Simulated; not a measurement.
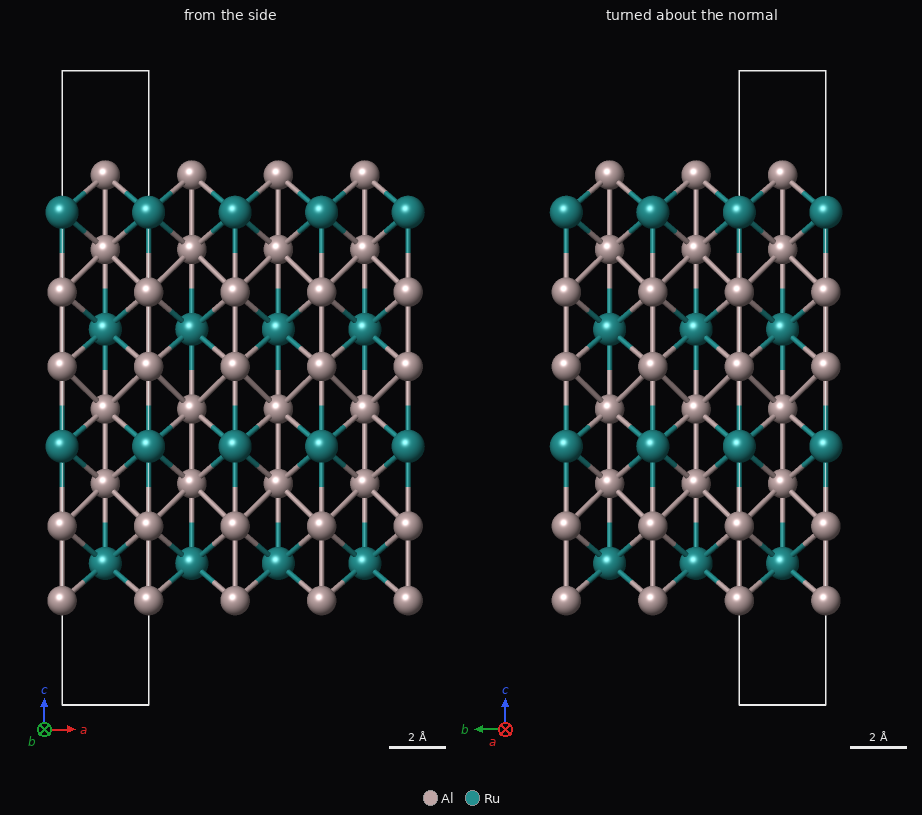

A ball-and-stick picture of a periodic slab, seen from the side and turned about the normal. The surface normal points up in side views; the box is the simulation cell. 4×3 cells are drawn in the plane, with atoms at the edges repeated.

The cell holds 8 Al, 4 Ru.

> With which atoms do the two faces end?

The top face ends in Al, the bottom face in Al. The two faces are alike.

> What height do the atoms span?

About 15 Å from the lowest to the highest atom, with about 8 Å of vacuum to the next image.

> Name the atomic layers in order from the top face down.

Twelve planes: Al / Ru / Al / Al / Ru / Al / Al / Ru / Al / Al / Ru / Al.

Source of the structure: a structure listed in the Materials Project. The crystal was then opened or pressed together across a cut. An electronic-structure calculation with the program was run on it.

Run time: the r2SCAN single point behind this (12 atoms in its input) took 38 s (wall time) on 2 threads of virtual AMD Turin (Zen 5), with a peak memory of 1.4 GiB. The host was shared, so the time is rough. The program was a development build.
